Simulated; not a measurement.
System: MgS (space group P6_3mc).

Method: all-electron LAPW DFT, no spin polarisation; energies at scaled volumes of the given cell, shape and fractions fixed, counted from the fit's minimum, third-order Birch-Murnaghan fit. All runs: no spin polarisation.

k mesh 8×8×4; occupations Fermi–Dirac; smearing width 0.05 eV; potentials all electron LAPW, scalar relativistic.

Describe the result: the energy against volume, with one curve for each functional. The cases: LDA; r2SCAN; PBEsol.

The fitted equilibrium volumes, smallest first, are LDA 21.870, PBEsol 22.536, r2SCAN 22.670 Å³/atom. The fitted bulk moduli, smallest first, are PBEsol 57.7, r2SCAN 60.0, LDA 61.5 GPa.

LDA:
| volume (Å³/atom) | energy (meV/atom) |
| --- | --- |
| 21.31 | 2.88 |
| 21.76 | 0.10 |
| 22.22 | 1.03 |
| 22.67 | 5.28 |
| 23.12 | 12.54 |
| 23.58 | 22.51 |
| 24.03 | 34.90 |

r2SCAN:
| volume (Å³/atom) | energy (meV/atom) |
| --- | --- |
| 21.31 | 16.90 |
| 21.76 | 7.27 |
| 22.22 | 1.75 |
| 22.67 | 0.00 |
| 23.12 | 1.64 |
| 23.58 | 6.37 |
| 24.03 | 13.89 |

PBEsol:
| volume (Å³/atom) | energy (meV/atom) |
| --- | --- |
| 21.31 | 13.19 |
| 21.76 | 5.07 |
| 22.22 | 0.84 |
| 22.67 | 0.14 |
| 23.12 | 2.64 |
| 23.58 | 8.02 |
| 24.03 | 16.01 |

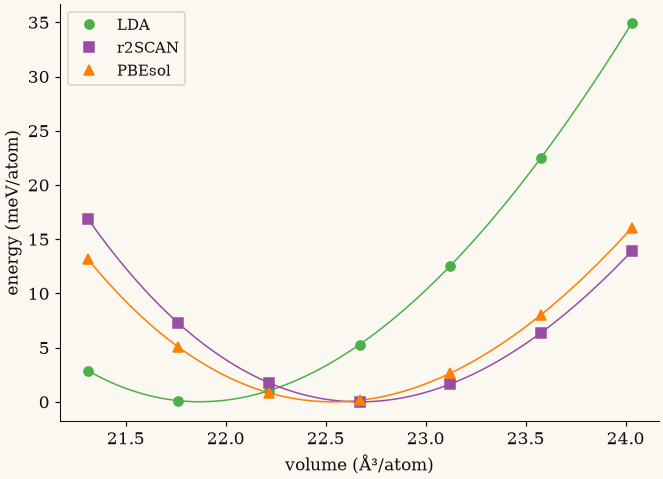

Caveats: shape and atomic fractions are frozen while scaling, which makes layered, chain and framework solids too stiff.

Wall times with 4 atoms in the input: LDA equation of state, 52 s on 2 threads of Arm Neoverse V2; r2SCAN equation of state, 62 s on 2 threads of Arm Neoverse V2; PBEsol equation of state, 69 s on 2 threads of Arm Neoverse V1. Each time covers all that its run computed. The hosts were shared, so the times are rough. The program was a development build.
